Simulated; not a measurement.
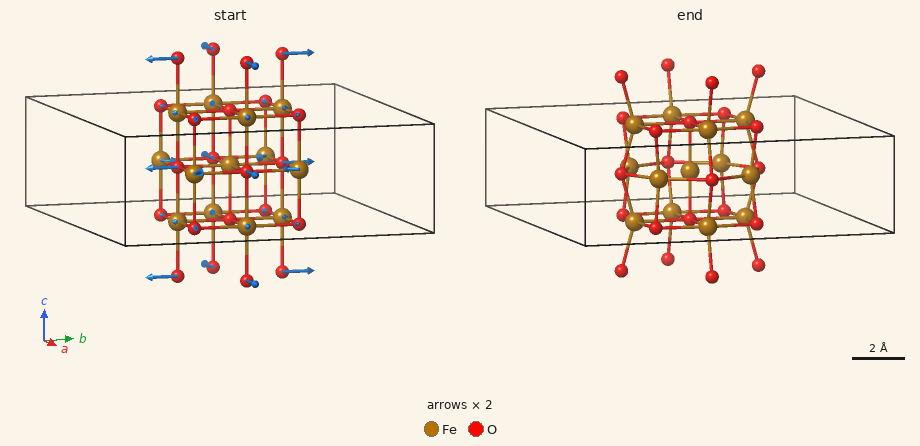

The structure of a wire of composition FeO before (left) and after (right) a relaxation, at one scale. The blue arrows give the displacements (the part carried along by the change of the cell is left out), magnified 2 times.

The picture is a ball-and-stick view of the cell of the calculation, with the vacuum cut short (origin shifted), seen slightly off an axis.

Case: wire along [0 0 1], 18 atoms a period.

All numbers below come from DFT PBE, scalar-relativistic, plane waves, PAW. Set-up: plane-wave cutoff 420 eV; k-point mesh 1 × 1 × 8; occupations gaussian; smearing width 0.05 eV; collinear spin; cell relaxed at fixed a, b, alpha, beta, gamma; force threshold 0.02 eV/Å; at most 45 steps.

> Summarise the run.

The largest moves relative to the structure's centre, 0.67 Å, are those of O atoms. Largest moves by element: O 0.67 Å, Fe 0.37 Å. Along the periodic axis the drawn cell goes c 4.309 → 3.834 Å (−11.0 %). Some distances before and after: Fe–O 2.154 → 2.821 Å, Fe–O 2.154 → 1.917 Å, Fe–O 2.154 → 1.991 Å, Fe–O 2.154 → 2.284 Å. Near contacts open: Fe–O (2.15 → 2.82 Å). Bond angles that change, for instance: O–Fe–O 90.0° → 142.5°, Fe–O–Fe 180.0° → 127.5°, Fe–O–Fe 180.0° → 148.7°. The energy falls by 3.935 eV per cell of the calculation in 11 accepted moves (13 points after the start). The largest force component goes from 1.1 to 0.00069 eV/Å. The SCF was repeated twice at an unchanged geometry on a basis and grid sized afresh for the cell, which shifted the energy by 42.2 meV per cell of the calculation at most. The run took 12 min on 4 threads of Arm Neoverse V1 (shared host), peak memory 2.8 GiB.

Limits of the set-up: the k-point mesh may be coarse for a cell with partly filled bands.
